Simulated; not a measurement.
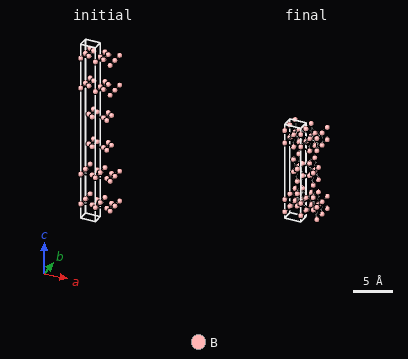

The structure of solid B (a generated structure, set up in R-3m) (coarse preliminary run) before (left) and after (right) a relaxation, at one scale.

The picture is a ball-and-stick view of the conventional cell (3 times the calculation's cell), repeated 2 × 2 × 1 with one cell outlined, seen slightly off an axis. Lengths and directions refer to the drawn axes.

Case: C → B on all its sites, cell and atoms relaxed.

Theory: DFT r2SCAN, scalar-relativistic, plane waves, PAW.

Input
```yaml
crystal:
  lattice:
    - [1.3050722626, 0.7534838221, 7.7008465012]
    - [-1.3050722626, 0.7534838221, 7.7008465012]
    - [0.0, -1.5069676442, 7.7008465012]
  atoms:
    - { symbol: B, position: [0.9189791273, 0.9189791273, 0.9189791273] }
    - { symbol: B, position: [0.2523091578, 0.2523091578, 0.2523091578] }
    - { symbol: B, position: [0.7476908422, 0.7476908422, 0.7476908422] }
    - { symbol: B, position: [0.0810208727, 0.0810208727, 0.0810208727] }
basis:
  ecutwfc: 500
kpoints:
  mp_grid: { grid: [12, 12, 12] }
hamiltonian:
  xc: r2scan
scf:
  occupations: { method: gaussian, width: 0.1 }
output:
  forces: true
  stress: true
  eigenvalues: true
relax:
  adjacent_minimum: "off"
  f_tol: 0.05
  max_steps: 60
  cell: { stress_tol: 0.5 }
```

Launched with:
```bash
dft run input.yaml --threads 1 --pin off --max-ram 2560MiB --backend cpu --events-out ev --progress --plain --runs-dir out
```

What changed between the two?

The energy falls by 1677 meV per atom in 20 accepted moves (21 points after the start). The largest force component goes from 0.015 to 0.0035 eV/Å. Pressure: 48.76 GPa at the start and 0.04 GPa at the end. At 1 point the geometry stayed and the basis and grid were re-selected for the new cell (energy shift of 0.2 meV per atom at most each time). The largest moves relative to the cell, 0.68 Å, are those of B2 and B3. B2 goes along −c. Cell: a = b 2.610 → 2.853 Å (+9.3 %), c 23.103 → 12.440 Å (−46.2 %). Volume −35.7 %. Among the contacts that change: B2–B3 4.234 → 1.822 Å, B1–B3 3.957 → 1.638 Å, B1–B4 3.744 → 1.650 Å, B1–B2 1.507 → 1.858 Å. New near contacts form: B1–B3 (3.96 → 1.64 Å), B1–B4 (3.74 → 1.65 Å), B2–B3 (4.23 → 1.82 Å), B2–B4 (3.96 → 1.64 Å). Among the angles between lasting bonds that change: B4–B3–B4 120.0° → 100.3°. The space group stays R-3m (No. 166). Cost: 5.2 min on 1 thread of Arm Neoverse V2, on a shared host, peak memory 0.49 GiB.
